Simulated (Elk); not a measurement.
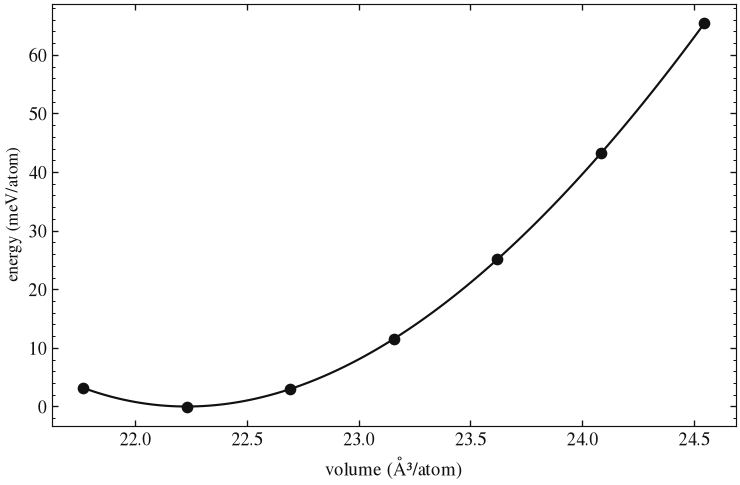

The figure shows the energy against volume for HfS₂, space group P-3m1 (No. 164).

Cell as given: a = 3.640 Å, b = 3.640 Å, c = 6.056 Å, α = 90.00°, β = 90.00°, γ = 120.00°; 3 atoms.

Calculation (Elk 11.2.3 (patched build)): all-electron LAPW DFT, no spin polarisation; energies at scaled volumes of the given cell, shape and fractions fixed, counted from the fit's minimum, third-order Birch-Murnaghan fit. Level: LDA.

| setting | value |
| --- | --- |
| k mesh | 8×8×5 |
| occupations | Fermi–Dirac |
| smearing width | 0.05 eV |
| potentials | APW+lo converged |
| program settings | rgkmax 10 |

How stiff is the solid, and where is its volume at rest?

A third-order Birch–Murnaghan fit gives V0 = 22.23 Å³/atom, B0 = 102 GPa and B′ = 4.0.

Caveats: shape and atomic fractions are frozen while scaling, which makes layered, chain and framework solids too stiff.

The computed values:

| volume (Å³/atom) | energy (meV/atom) |
| --- | --- |
| 21.77 | 3.18 |
| 22.23 | −0.02 |
| 22.69 | 3.02 |
| 23.16 | 11.52 |
| 23.62 | 25.10 |
| 24.08 | 43.20 |
| 24.55 | 65.37 |

The LDA equation of state behind this (3 atoms in its input) took 16 min (wall time) on 4 threads of Arm Neoverse V1. Launch command: `OMP_NUM_THREADS=4 elk`. The host was shared with other jobs, which can slow a run.
